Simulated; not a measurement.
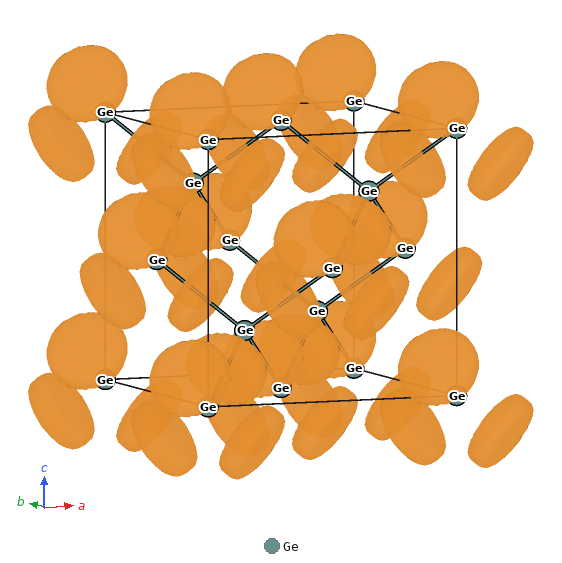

Figure. Ge. Isosurface of the ELF at 0.55 (orange), seen slightly off an axis. Only the valence region is drawn (cores and ρ < 0.01 e/Å³ removed). Sticks mark near contacts.

Space group Fd-3m; computed pressure about 7 GPa in this cell.

Method: DFT PBEsol, scalar-relativistic, plane waves, PAW.

In a PAW calculation such maps are meaningful between the atoms, not at the nuclei.

Input

```
crystal:
  lattice:
    - [0.0, 2.8387418727, 2.8387418727]
    - [2.8387418727, 0.0, 2.8387418727]
    - [2.8387418727, 2.8387418727, 0.0]
  atoms:
    - { symbol: Ge, position: [0.5, 0.5, 0.5] }
    - { symbol: Ge, position: [0.75, 0.75, 0.75] }
basis:
  ecutwfc: 420
kpoints:
  mp_grid: { grid: [14, 14, 14] }
hamiltonian:
  xc: pbesol
scf:
  occupations: { method: fermi_dirac, width: 0.15 }
output:
  forces: true
  stress: true
  eigenvalues: true
  write_density: true
  write_potential: true
  elf: true
  volumetric_format: npy
relax:
  adjacent_minimum: "off"
  f_tol: 0.001
  max_steps: 60
  cell: { stress_tol: 0.02, p_target: 7.0 }
```

Launched as:

```sh
dft run input.yaml --threads 1 --pin off --max-ram 3072MiB --backend cpu --events-out ev --progress --plain --runs-dir out
```

Below, planes, directions and counts refer to the conventional cell (a = 5.52 Å, b = 5.52 Å, c = 5.52 Å, α = 90.00°, β = 90.00°, γ = 90.00°).

The fields are those of the relaxed geometry.

### Where are the electrons localised?

The ELF exceeds this value in 16 regions between bonded Ge–Ge atoms (shared pairs), counted in one cell of 8 atoms. Regions shared between cells count once. Profiles from the grid: Ge–Ge (2.39 Å): the ELF peaks at about 0.75 between the atoms; a covalent bond.

### Does the calculation give a band gap?

It is gapped, with a Kohn–Sham gap of 0.36 eV at the computed k-points, an upper bound to the gap of this method.

Time and hardware: a run of the PBEsol cell relaxation behind this (2 atoms in its input) took 9.8 s (wall time) on one thread of Intel Xeon 6975P-C (Granite Rapids), with a peak memory of 0.42 GiB. The host was shared with other jobs. The program was a development build.
